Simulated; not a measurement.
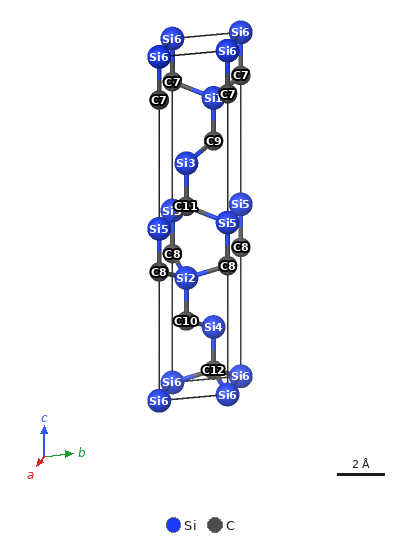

Fig. 1: The structure (ball-and-stick view of the cell of the calculation, seen slightly off an axis; atoms are numbered from 1 in the order of the input).

**Single-point calculation of SiC (charge +4)**

The run: single-point calculation of SiC (12 atoms in the cell, total charge +4). Method and program: DFT, PBE, plane waves, PAW, no spin polarisation.

The structure derives from a Materials Project entry. Some settings of this run were made unusual or wrong on purpose. Figures and captions count atoms from 1; the log counts them from 0 in places.

## Input
```yaml
crystal:
  lattice:
    - [3.095001587, 2.9e-09, 0.0]
    - [-1.547500796, 2.6803499977, 0.0]
    - [0.0, 0.0, 15.186570963]
  atoms:
    - { symbol: Si, position: [0.3333333333, 0.6666666667, 0.832992701] }
    - { symbol: Si, position: [0.6666666667, 0.3333333333, 0.332992701] }
    - { symbol: Si, position: [0.6666666667, 0.3333333333, 0.6665012399] }
    - { symbol: Si, position: [0.3333333333, 0.6666666667, 0.1665012399] }
    - { symbol: Si, position: [0.0, 0.0, 0.4997230254] }
    - { symbol: Si, position: [0.0, 0.0, 0.9997230254] }
    - { symbol: C, position: [0.0, 0.0, 0.8743713553] }
    - { symbol: C, position: [0.0, 0.0, 0.3743713553] }
    - { symbol: C, position: [0.3333333333, 0.6666666667, 0.7079991939] }
    - { symbol: C, position: [0.6666666667, 0.3333333333, 0.2079991939] }
    - { symbol: C, position: [0.6666666667, 0.3333333333, 0.5415134844] }
    - { symbol: C, position: [0.3333333333, 0.6666666667, 0.0415134844] }
basis:
  ecutwfc: 420
kpoints:
  mp_grid: { grid: [12, 12, 2] }
hamiltonian:
  xc: pbe
scf:
  occupations: { method: gaussian, width: 0.02 }
  max_iter: 80
output:
  forces: true
  eigenvalues: true
  stress: true
total_charge: 4
```

Machine: 4 threads of Intel Xeon @ 2.70GHz, 189 GiB of memory available, shared host.

Run as:
```bash
dft run input.yaml --threads 4 --pin off --max-ram 8192MiB --backend cpu --events-out ev --progress --plain --runs-dir out
```

## Log
```
Engine: dft, x86_64-unknown-linux-gnu
Pseudopotentials: kind: paw
Pseudopotential: Si, paw, valence charge 4, recommended cutoff 420 eV (normal), Si.paw
Pseudopotential: C, paw, valence charge 4, recommended cutoff 420 eV (normal), C.paw
Functional definition: PBE
  parameter kappa = 0.804
  parameter beta = 0.06672455060314922
  exchange = pbe_x(kappa = kappa, mu = beta*pi^2/3)
  correlation = pbe_c(beta = beta)
Crystal: 12 atoms, lattice volume = 125.983 Å³
Basis set: ecut = 420 eV, 2451 PW (Γ), exchange–correlation on 48×48×216 points (8 copies of the dense FFT grid, shifted against one another)
Bands: 34, of which v1, the nominal top of the filled ones, is band 22 counted from 1 (21 counted from 0)
Symmetry: 12 space group operations
Space group: P63mc (ITA 186), of the structure as read, at distance tolerance 5.0e-5 Å
k-points: 38 of 288
Non-local potential: Si, projectors of the file, l = 0: 2, l = 1: 2, l = 2: 2
Non-local potential: C, projectors of the file, l = 0: 2, l = 1: 2, l = 2: 1
PAW form: soft (Blöchl's): semilocal exchange-correlation on the pseudo side does not see the compensation charge
PAW one-centre angular grid: Si, 110 points (default); XC on 64 Gauss nodes
PAW one-centre angular grid: C, 110 points (default); XC on 64 Gauss nodes
Initial density: superposition of atomic densities (neutral atoms scaled as one to the charged cell's electrons: chi_scale 0, normalization atom), corrected by the library's trained network
Initial wavefunctions: pseudopotential atomic-orbital guess
Functional: x = pbe(κ = 0.804, μ = 0.2195149727645171), c = pbe(β = 0.06672455060314922)
SCF iter   1: F=—  HF=-5356.786674 eV  |F-HF|=—  |Δ(HF+E_count)|=         —  Δρ=2.69e-2  dr2=9.86e-1  ethr=1.77e-3  ⟨swp⟩=6.4  Hψ=6525  notcnv=0  defer=58
preconditioner: auto → none  [insulator: Δε(μ)=0.031 eV  Ē_g=11.230 eV  σ=0.020 eV  W_gap=0.51  n_scr=10 (ndim 8)  ℏωp=21.9 eV  f_vac=0.000  D(μ)=6.40/eV (n_scr^D=68)  ε∞_Penn≈4.8]
SCF iter   2: F=—  HF=-5356.498116 eV  |F-HF|=—  |Δ(HF+E_count)|=   2.89e-1  Δρ=2.87e-3  dr2=1.14e-2  ethr=1.77e-3  ⟨swp⟩=2.1  Hψ=2402  notcnv=0  defer=256
SCF iter   3: F=—  HF=-5356.510343 eV  |F-HF|=—  |Δ(HF+E_count)|=   1.22e-2  Δρ=1.06e-3  dr2=9.69e-4  ethr=2.60e-5  ⟨swp⟩=2.1  Hψ=1911  notcnv=0  defer=180
automatic band count: iteration 3 solves 32 bands in place of 34: the levels show a gap, and the empty bands left out lie too high to hold charge; the band table lists the bands solved (type scf.n_extra_bands for more)
SCF iter   4: F=—  HF=-5356.514080 eV  |F-HF|=—  |Δ(HF+E_count)|=   3.74e-3  Δρ=1.42e-4  dr2=7.20e-5  ethr=2.20e-6  ⟨swp⟩=2.0  Hψ=1942  notcnv=0  defer=180
SCF iter   5: F=—  HF=-5356.513973 eV  |F-HF|=—  |Δ(HF+E_count)|=   1.07e-4  Δρ=4.93e-5  dr2=8.46e-6  ethr=1.64e-7  ⟨swp⟩=2.0  Hψ=1632  notcnv=0  defer=180
SCF iter   6: F=—  HF=-5356.513972 eV  |F-HF|=—  |Δ(HF+E_count)|=   8.40e-7  Δρ=1.06e-5  dr2=2.06e-7  ethr=1.92e-8  ⟨swp⟩=2.7  Hψ=1798  notcnv=0  defer=180
SCF iter   7: F=-5356.513972 eV  HF=-5356.513972 eV  |F-HF|=3.53e-9  |Δ(HF+E_count)|=   4.36e-8  Δρ=1.86e-6  dr2=6.55e-9  ethr=2.27e-10  ⟨swp⟩=11.1  Hψ=5689  notcnv=0
SCF 1 converged in 7 iterations: F = -5356.513972 eV  dr2 = 6.55e-9
  greatest PAW one-centre occupation: 0.658 electrons in one spin orbital (limit 2), on the C atom at site 9 (counted from 0), in its partial waves of l = 0
SCF converged after 7 iterations
Free energy (F): -5356.513972 eV
Harris-Foulkes:  -5356.513972 eV  (|F-HF|=3.53e-9)
Internal energy: -5356.512741 eV  (E = F + TS)
E sigma→0 (E₀):  -5356.513357 eV
Entropy (-TS):   -0.001231 eV (-0.103 meV/atom)
Fermi energy:    7.805256 eV
--- Per-component energies (eV) ---
  E_band       = 126.552183
  E_kinetic    = 727.154340
  E_local      = -605.003676  (includes V_loc(G=0)·N_el)
  E_nonlocal   = 296.802401
  E_hartree    = 174.293648
  E_xc         = -583.638931
  E_vxc        = -592.011775  (∫ρ·V_xc dr)
  E_paw        = -3666.562161  (= ΣΔE_a)
  E_vpaw       = -48.976109  (= ΣTr[D̂ρ^β])
  E_aug_tail   = 0.000063  (compensation charges beyond the density's cutoff)
  E_ewald      = -1699.558426
  E_smearing   = -0.001231  (= −TS)
  E_closure    = 0.000000  (closes the sum)
  E_deformation_potential = 71.239879  (in the stress; not in F)
  Σ components = -5356.513972   (vs F -5356.513972, Δ=0.00e0)
--- Forces (eV/Å), atoms counted from 1 ---
  atom   1  Si     0.00000000     0.00000000    -0.07395735
  atom   2  Si     0.00000000    -0.00000000    -0.07395735
  atom   3  Si     0.00000000     0.00000000    -0.13971231
  atom   4  Si    -0.00000000    -0.00000000    -0.13971231
  atom   5  Si    -0.00000000     0.00000000    -0.08740679
  atom   6  Si    -0.00000000    -0.00000000    -0.08740679
  atom   7  C     -0.00000000    -0.00000000     0.07647169
  atom   8  C      0.00000000     0.00000000     0.07647169
  atom   9  C      0.00000000    -0.00000000     0.15203623
  atom  10  C     -0.00000000     0.00000000     0.15203623
  atom  11  C      0.00000000    -0.00000000     0.07257466
  atom  12  C     -0.00000000     0.00000000     0.07257466
  max |Σ_I F_I| component: 1.23e-5 eV/Å
--- Stress (GPa, compression-positive) ---
       28.231648      -0.000000      -0.000000
       -0.000000      28.231648      -0.000000
        0.000000       0.000000      28.468697
  P = ⅓ Tr σ = 28.3107 GPa (283.107 kbar)
--- Band table (eV; the first three rows and the last of 38) ---
  k-point 0: bands = ["-5.9922", "-5.4786", "-5.4682", "-4.0299", "-4.0147", "-2.6674", "0.9786", "3.1385", "3.1664", "6.7401", "6.7607", "7.9120", "7.9120", "8.0969", "8.0969", "8.1775", "8.1775", "8.6173", "8.6173", "8.6996", "8.6996", "8.9512", "8.9695", "8.9695", "14.5071", "14.6915", "15.0652", "15.4229", "15.5626", "15.9802", "16.4876", "16.4876"]
  k-point 1: bands = ["-5.8613", "-5.8613", "-4.8455", "-4.8455", "-3.1409", "-3.1409", "1.6606", "1.6606", "4.9346", "4.9346", "7.9684", "7.9684", "7.9684", "7.9684", "8.2853", "8.2853", "8.3845", "8.3845", "8.3845", "8.3845", "8.8836", "8.8836", "8.8836", "8.8836", "14.5780", "14.5780", "15.3044", "15.3044", "15.7840", "15.7840", "16.5782", "16.5782"]
  k-point 2: bands = ["-5.8759", "-5.3643", "-5.3535", "-3.9224", "-3.9068", "-2.5716", "1.0827", "3.2084", "3.2363", "6.6769", "6.7063", "7.2984", "7.5602", "7.6353", "7.7049", "7.9364", "7.9943", "8.2212", "8.3002", "8.5324", "8.5535", "8.5975", "8.8810", "8.9212", "14.8376", "15.0319", "15.2948", "15.6739", "15.7995", "16.0727", "16.2444", "16.3077"]
  k-point 37: bands = ["-1.7384", "-1.7384", "-1.6461", "-1.6461", "-1.6075", "-1.6075", "1.9629", "1.9629", "2.1477", "2.1477", "2.4999", "2.4999", "3.6666", "3.6666", "4.1605", "4.1605", "4.5884", "4.5884", "6.2092", "6.2092", "6.5947", "6.5947", "6.9404", "6.9404", "13.3796", "13.3796", "13.9580", "13.9580", "15.0345", "15.0345", "16.7541", "16.7541"]
```

## What the run reported

```csv
quantity,value
outcome,converged
space group (tolerance 0.01 Å),P6₃mc (186)
electrons treated,44
free energy,−5356.5140 eV
Fermi energy,7.805 eV
gap on the k-point mesh,none (metallic)
pressure,28.31 GPa
largest force (length of the vector),0.152 eV/Å
wall time,5.2 s (CPU time 18 s)
peak memory,0.48 GiB
```

The input was spoiled on purpose: a charge that the system can't hold (`total_charge`). So large a charge makes the cell unphysical, and its energy depends on the uniform background. The program still converged; that alone doesn't make its numbers results for the intended system.
